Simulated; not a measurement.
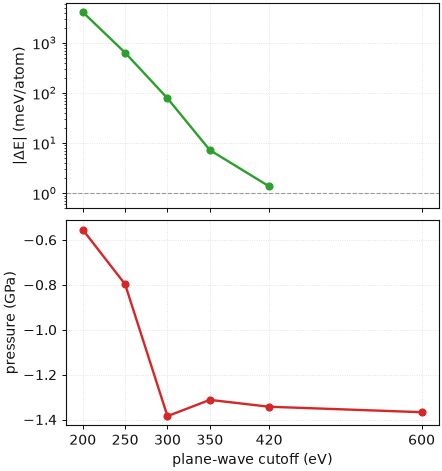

One cell, run at 6 values of the plane-wave cutoff (density cutoff scaled with it).
- system: LiHPd (P1, 3 atoms in the cell)
- method: DFT PBEsol, scalar-relativistic, plane waves, PAW; 10×10×8 k-mesh, Gaussian smearing of 0.1 eV
ΔE is the free energy less its value at the largest setting, 600 eV.
Dashed lines or grey bands mark the tolerance: 1 meV/atom.
The pressure holds the program's Pulay correction for the finite basis; without it, low cutoffs would be much further off.
The atoms sit off their equilibrium sites.

**What is enough for the free energy to 1 meV/atom?**

The free energy at the last setting but one, 420 eV, is still more than 1 meV/atom from the largest setting's value, so the scan doesn't show it converged. It is off by 4100 meV/atom at 200 eV, 79 meV/atom at 300 eV and 1.4 meV/atom at 420 eV (always above it). The smaller bases give higher energies, which fall towards the limit as the basis grows.

**And the pressure, to 0.1 GPa?**

The pressure is within 0.1 GPa of the largest setting's value from 300 eV on. It is −0.55 GPa at 200 eV, −0.80 GPa at 250 eV and −1.37 GPa at 600 eV.

Time and hardware: 6 timed runs behind this (PBEsol single point; inputs of 3 atoms) took 5.9 to 19 s of wall time each (median 8.7 s), on 2 threads (processor not recorded). The program was a development build.
